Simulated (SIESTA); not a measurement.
# Ni: 7 runs along one coordinate

System: Ni (1 atom in the cell).
Method: Kohn-Sham DFT of a periodic cell, LDA, PseudoDojo 0.4 standard, converted to PSML, spin-polarised (SIESTA 5.4.2).

The 7 runs differ only in the geometry, by an even scaling of the cell at fixed fractional positions. The structure derives from a Materials Project entry.

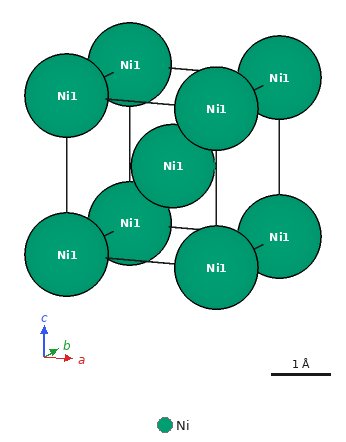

Figure 1. The structure of run 4 (spheres-only view of the cell 2 times as large as that of the calculation, set on its symmetry axes, seen slightly off an axis; atoms are numbered from 1 in the order of the input). An atom can appear more than once, as a periodic image.

**Input of run 4**
```
SystemName                      Ni
SystemLabel                     Ni
NumberOfSpecies                 1
NumberOfAtoms                   1
%block ChemicalSpeciesLabel
  1  28 Ni
%endblock ChemicalSpeciesLabel

LatticeConstant                 1.0 Ang
%block LatticeVectors
    -1.3837154700     1.3837154700     1.3837154700
     1.3837154700    -1.3837154700     1.3837154700
     1.3837154700     1.3837154700    -1.3837154700
%endblock LatticeVectors
AtomicCoordinatesFormat         Fractional
%block AtomicCoordinatesAndAtomicSpecies
     0.0000000000     0.0000000000     0.0000000000  1  Ni
%endblock AtomicCoordinatesAndAtomicSpecies

%block kgrid.MonkhorstPack
   10   0   0  0.0
    0  10   0  0.0
    0   0  10  0.0
%endblock kgrid.MonkhorstPack
XC.Functional                   LDA
XC.Authors                      PW92
PAO.BasisSize                   DZP
PAO.EnergyShift                 0.003 Ry
Mesh.Cutoff                     800 Ry
Spin                            polarized
%block DM.InitSpin
    1   1.000
%endblock DM.InitSpin
OccupationFunction              FD
ElectronicTemperature           0.05 eV
MaxSCFIterations                200
SCF.MustConverge                false
SCF.Mixer.Method                Pulay
SCF.Mixer.Weight                0.1
SCF.Mixer.History               10
SCF.DM.Tolerance                5.0e-05
SCF.H.Tolerance                 1.0e-03 eV
WriteForces                     true
Charge.Mulliken                 end
%block PAO.Basis
  Ni 5
  n=3 0 2
    2.442 0.000
  n=4 0 2
    7.025 0.000
  n=3 1 2
    2.721 0.000
  n=4 1 1
    7.025
  n=3 2 2
    4.458 0.000
%endblock PAO.Basis
```

Command:
```bash
siesta Ni.fdf > Ni.out 2>&1
```

Lattice vectors (Å) and fractional positions of run 4:
```
  -1.383715    1.383715    1.383715
   1.383715   -1.383715    1.383715
   1.383715    1.383715   -1.383715
Ni  0.000000  0.000000  0.000000
```

Run 6 differs from it as follows:
```diff
-    -1.3837154700     1.3837154700     1.3837154700
-     1.3837154700    -1.3837154700     1.3837154700
-     1.3837154700     1.3837154700    -1.3837154700
+    -1.4019243406     1.4019243406     1.4019243406
+     1.4019243406    -1.4019243406     1.4019243406
+     1.4019243406     1.4019243406    -1.4019243406
```

**Results, with one run withheld**

```csv
run,volume per atom (Å³),"free energy per atom, from the lowest run given (meV)",pressure (GPa)
1,9.962,0.00,0.85
2,10.174,2.50,−4.39
3,10.385,11.78,−9.16
4,10.597,25.87,−12.45
5,10.809,44.68,−15.91
6,11.021,?,?
7,11.233,93.32,−21.08
```

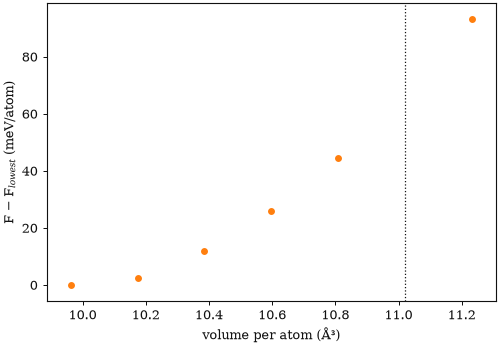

Figure 2. Free energy per atom of the runs given; the dotted line marks run 6.

Fit the runs given and predict run 6.

A cubic polynomial in V^(−2/3) (the Birch–Murnaghan form), fitted to the 6 runs given, misses them by at most 0.18 meV per atom. With x = V^(−2/3) − 0.20838 Å⁻², it reads F = 19.626 − 5293.4 x + 3.3976e+05 x² + 2.1121e+06 x³ (meV per atom). At run 6 it gives 67.40 meV per atom, and the run itself gives 67.36. The slope of the fit gives a pressure −dF/dV of −18.43 GPa there, and the run prints −18.38 GPa. The fit has its minimum at 9.984 Å³ per atom, where V d²F/dV² gives 256 GPa: the bulk modulus at this level, since symmetry fixes the shape and the positions.

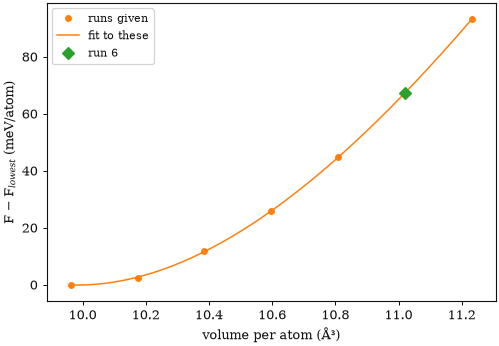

Figure 3. The fit and the withheld run.

**Some lines of the output (run 6)**
```
[...]
outcell: Cell volume (Ang**3)        :     11.0213
stepf: Fermi-Dirac step function
siesta: Etot    =     -4560.655193
siesta: FreeEng =     -4560.674167
        iscf     Eharris(eV)        E_KS(eV)     FreeEng(eV)     dDmax    Ef(eV) dHmax(eV)
siesta: E_KS(eV) =            -4561.8730
siesta: E_KS - E_eggbox =     -4561.8730
siesta: Etot    =     -4561.873039
siesta: FreeEng =     -4561.891235
siesta:         Fermi =      -5.488609
siesta: Cell volume =         11.021323 Ang**3
    Orbital volume contribution        =           0.731524 eV
```

Notes: Points of doubt noted for this run: mulliken charges of long orbitals. With a small basis of atomic orbitals these values can differ much from converged plane-wave results.

Run times: 7 timed runs behind this (LDA single point) took 48 s to 3 min of wall time each (median 90 s), on one thread of Arm Neoverse V1. The hosts were shared with other jobs.
